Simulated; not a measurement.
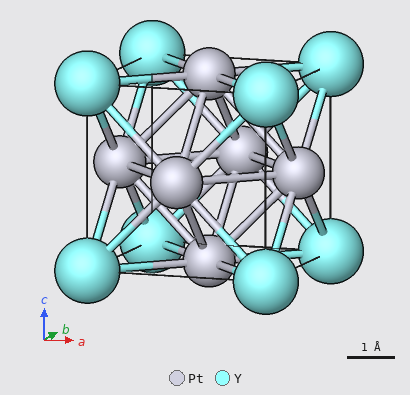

Drawn in the ball-and-stick manner and seen slightly off an axis. One simulation cell is outlined, and atoms on its boundary appear in each equivalent place.

```yaml
crystal:
  lattice:
    - [4.08494, 0.00000, 0.00000]
    - [0.00000, 4.08494, 0.00000]
    - [0.00000, 0.00000, 4.08494]
  atoms:
    - { symbol: Pt, position: [0.00000, 0.50000, 0.50000] }
    - { symbol: Pt, position: [0.50000, 0.00000, 0.50000] }
    - { symbol: Pt, position: [0.50000, 0.50000, 0.00000] }
    - { symbol: Y, position: [0.00000, 0.00000, 0.00000] }
```

The numbers come from DFT, PAW plane waves, PBE, using a kinetic-energy cutoff of 420 eV, k-points on an 8×8×8 grid, Fermi-Dirac smearing of 0.1 eV, no spin polarisation.

Q: How charged are the atoms, by the Bader scheme?

A: Y +1.71 e; Pt -0.57 e.

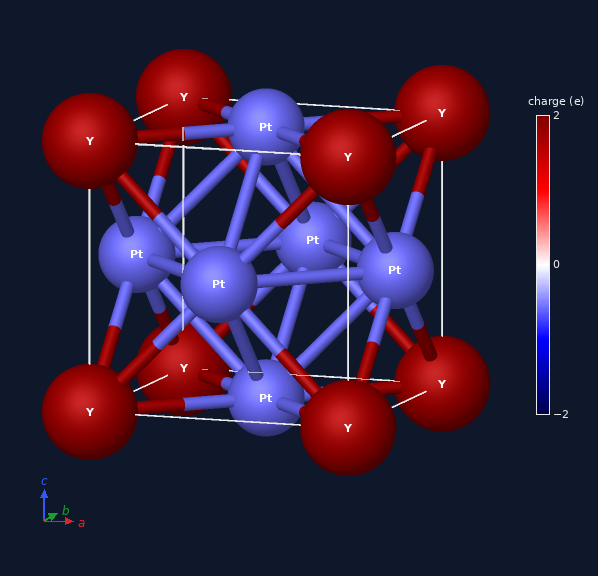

The atoms coloured by those charges.

Shown is a structure as deposited in the Crystallography Open Database, scaled to 101.2 % of the listed volume, as it stood before any relaxation. A calculation with the program used it as input.

At this level of theory the cell isn't at rest (compressed, at 5 GPa), so its distances can differ from those at equilibrium, the more so the softer the solid.

Cost: the run behind this (4 atoms in its input) needed 30 s (wall time) on one thread (processor not recorded). The program was a development build.
